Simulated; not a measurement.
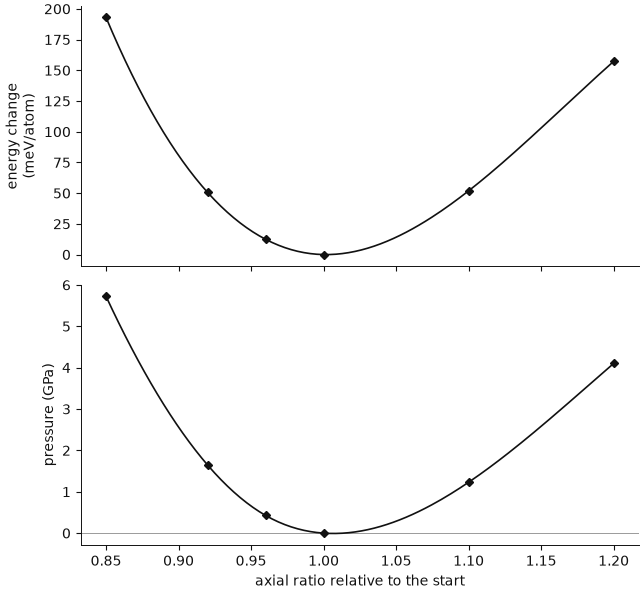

Energy change and pressure against relative axial ratio for Al₃Cu₂, space group P-3m1 (No. 164).

The energy change is 193 meV/atom at relative axial ratio 0.85 and 157 meV/atom at 1.20; the lowest computed point is at relative axial ratio 1.00 (0 meV/atom). The pressure goes from 5.723 GPa at relative axial ratio 0.85 to 4.101 GPa at 1.20, not monotonically, with a low of −0.001 GPa at 1.00.

Calculation: deformation of a crystal at fixed volume, lengths along the axis scaled against those across it, fractional coordinates fixed, by plane-wave density functional theory with PAW datasets, free energies less that of the undisturbed cell, pressure positive in compression; scalar-relativistic. Level: r2SCAN, no spin polarisation.

wave cutoff 500 eV; k mesh 18×18×10; occupations Gaussian; smearing width 0.15 eV; k shift (0, 0, 0) (mesh steps); start relaxed; path axial; axis direction (0, 0, 1) (Cartesian unit vector).

The given structure:
```
CELL_PARAMETERS angstrom
4.10181 0.00000 0.00000
-2.05091 3.55227 0.00000
0.00000 0.00000 4.98986
ATOMIC_POSITIONS crystal
Al 0.00000 0.00000 0.00000
Al 0.33333 0.66667 0.35017
Al 0.66667 0.33333 0.64983
Cu 0.33333 0.66667 0.84017
Cu 0.66667 0.33333 0.15983
```

Limits of the calculation: the atomic fractions, and in a volume scan the shape, are frozen while scaling, which makes layered, chain and framework solids too stiff.

Run times: 6 of the runs behind this (r2SCAN single point; inputs of 5 atoms) took 2.4 to 3 min of wall time each (median 2.7 min), on one thread of Intel Xeon at 2.5 GHz (Skylake/Cascade Lake). Launch command: `dft run input.yaml --threads 1 --pin off --max-ram 2560MiB --backend cpu --events-out ev --progress --plain --runs-dir out`. The hosts were shared, and the program was a development build.
